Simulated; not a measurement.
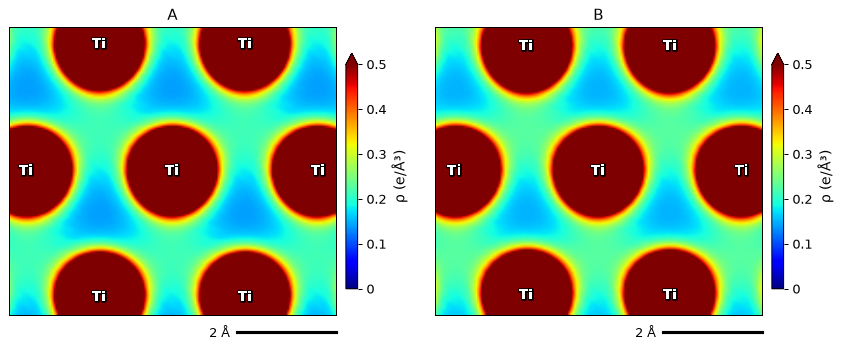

Ti. The valence charge density (pseudo) of two cells that differ in size, on the (001) plane of each (indices in the axes of the calculation cell), at one length scale and on one colour scale; one has 17.3 and the other 18.2 Å³ an atom.

Method: DFT, PBEsol, PAW with the program's default frozen-core files, scalar-relativistic.

The density is the valence pseudo-density of a PAW calculation; it isn't the true density close to the nuclei.

The larger cell:

```yaml
crystal:
  lattice:
    - [2.97921, 0.00000, 0.00000]
    - [-1.48960, 2.58007, 0.00000]
    - [0.00000, 0.00000, 4.73240]
  atoms:
    - { symbol: Ti, position: [0.33333, 0.66667, 0.25000] }
    - { symbol: Ti, position: [0.66667, 0.33333, 0.75000] }
```

The smaller cell: a = 2.930 Å, b = 2.930 Å, c = 4.655 Å, α = 90.00°, β = 90.00°, γ = 120.00°.

> Which panel shows the smaller cell, and what does the compression change?

Panel B is the smaller cell, by 5 % in volume. From the larger cell to the smaller, one Ti–Ti contact goes from 2.98 to 2.93 Å, and the density at its midpoint from 0.18 to 0.19 e/Å³; the pressure goes from −9 to −3.8 GPa.

Of two timed runs behind this (inputs of 2 atoms), the shorter took 2.4 s of wall time and the longer 3.5 s, on one thread of Intel Xeon 6975P-C (Granite Rapids). Launch command: `dft run input.yaml --threads 1 --pin off --max-ram 3072MiB --backend cpu --events-out ev --progress --plain --runs-dir out`. The hosts were shared, so the times are rough. The program was a development build.
